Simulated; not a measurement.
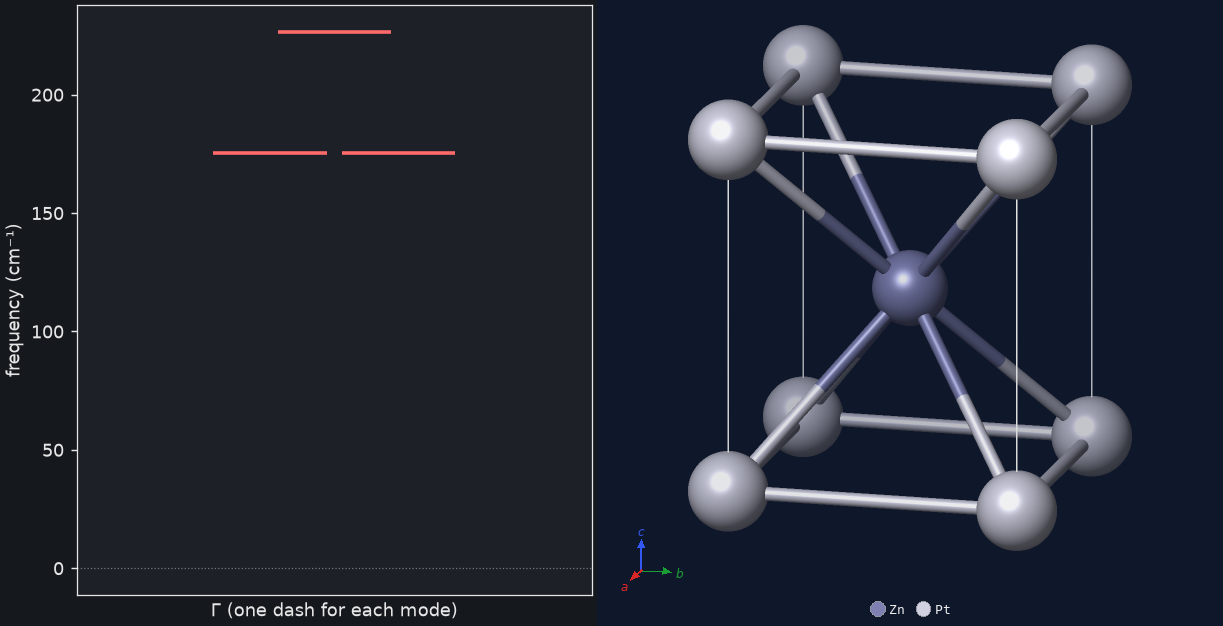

Plotted: zone-centre optical phonon frequencies (the three acoustic modes are left out) for ZnPt, space group P4/mmm (No. 123). The conventional cell is drawn beside the plot.

Starting cell:
```
CELL_PARAMETERS angstrom
2.79016 0.00000 0.00000
0.00000 2.79016 0.00000
0.00000 0.00000 3.40466
ATOMIC_POSITIONS crystal
Zn 0.50000 0.50000 0.50000
Pt 0.00000 0.00000 0.00000
```

Computed with an electronic-structure code: harmonic phonon frequencies at the zone centre with atoms at rest in the given cell, without the long-range term of polar modes, the three translations left out, imaginary frequencies are negative; plane waves with PAW datasets, Γ-centred k mesh. Level: LDA, no spin polarisation.

wave cutoff 420 eV; k mesh 16×16×12; occupations Fermi–Dirac; smearing width 0.15 eV; pressure 6 GPa; phonon method linear response.

Q: Is the structure dynamically stable by these modes?

A: No frequency is imaginary, so the structure is stable to these displacements (zone-boundary modes weren't tested here).

Q: Where does the highest mode lie?

A: The highest mode lies at 226.4 cm⁻¹.

Keep in mind: metal sensitive to the k mesh.

The computed values:

```csv
frequency (cm⁻¹)
175.2
175.2
226.4
```

The LDA phonon run behind this took 1.7 min of wall time on one thread of Arm Neoverse V1, with a peak memory of 1.1 GiB. Command: `dft run input.yaml --threads 1 --pin off --max-ram 3072MiB --backend cpu --events-out ev --progress --plain --runs-dir out`. The host was shared, so the time is rough. The program was a development build.
